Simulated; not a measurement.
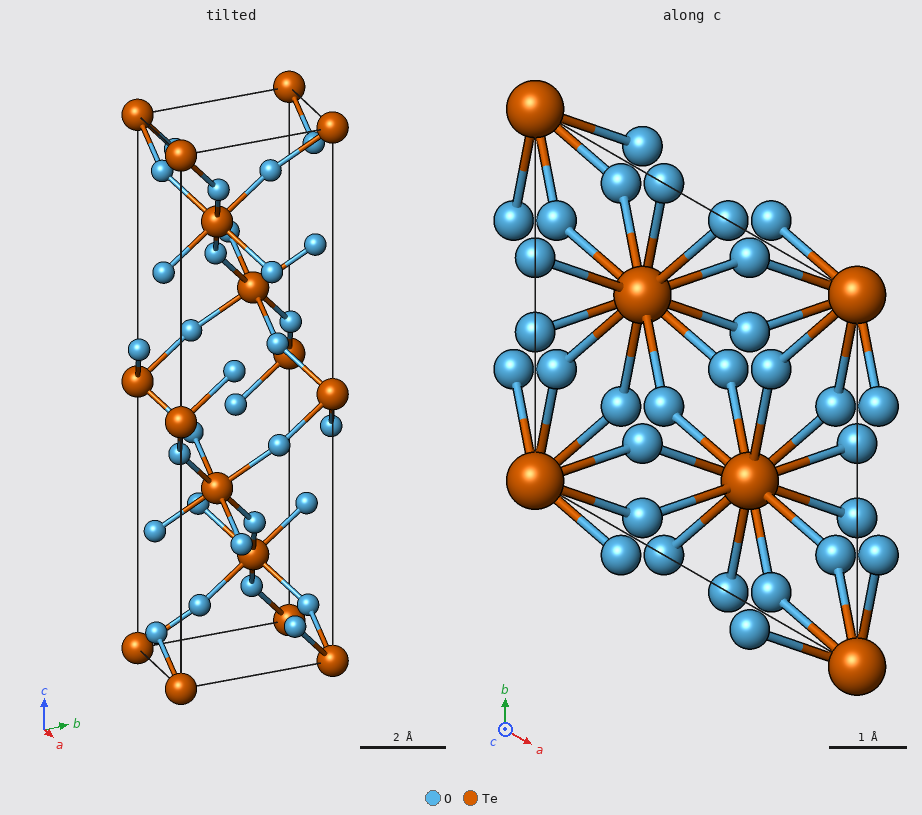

Structure drawing (ball-and-stick), viewed slightly off an axis and along the c axis. Thin lines show the conventional unit cell, with boundary atoms drawn in all their periodic places. Cell: a = 4.84 Å, b = 4.84 Å, c = 12.86 Å, α = 90.00°, β = 90.00°, γ = 120.00°.

About the cell: it is a structure as deposited in the Crystallography Open Database, scaled to 96.3 % of the listed volume, and it is unrelaxed. The program was used for an electronic-structure calculation on it.

### Give a description of the structure.

This is TeO3. Its lattice is rhombohedral (trigonal R), its space group R-3c (No. 167). One cell contains 6 Te, 18 O, 24 atoms in all. The O atoms are each bonded to two Te in a bent arrangement at about 1.8 Å. The coordination shell of Te holds six O in an octahedral arrangement at about 1.8 Å. The bonds build a three-dimensional framework.

Computational set-up: unnamed code, DFT, PAW plane waves, PBE0, plane waves up to 420 eV, k-points about 0.53 Å⁻¹ apart, Fermi-Dirac smearing of 0.1 eV, no spin polarisation.

### Metal or not?

An insulator at this level, with a gap of 4.58 eV on the k-mesh.

### What does a Bader analysis give?

Te +3.88 e; O -1.29 e.

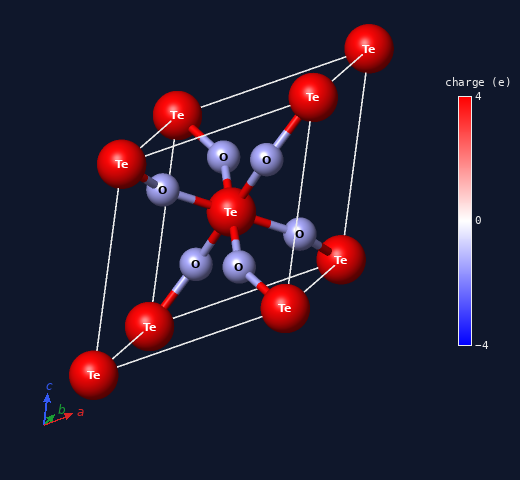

The atoms coloured by those charges. The run's cell of 8 atoms is drawn in a reduced setting, so axes and origin can differ from the first picture.

### Is this an equilibrium geometry for the method given?

No. The largest force is 1.35 eV/Å, on O. The pressure is 30.1 GPa, so the cell would expand.

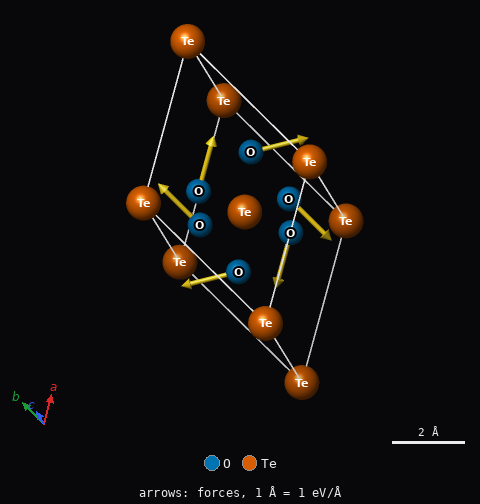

The forces as arrows. The run's cell of 8 atoms is drawn in a reduced setting, so axes and origin can differ from the first picture.

Cost: the run behind this (8 atoms in its input) needed 45 s on 2 threads (processor not recorded). The program was a development build.
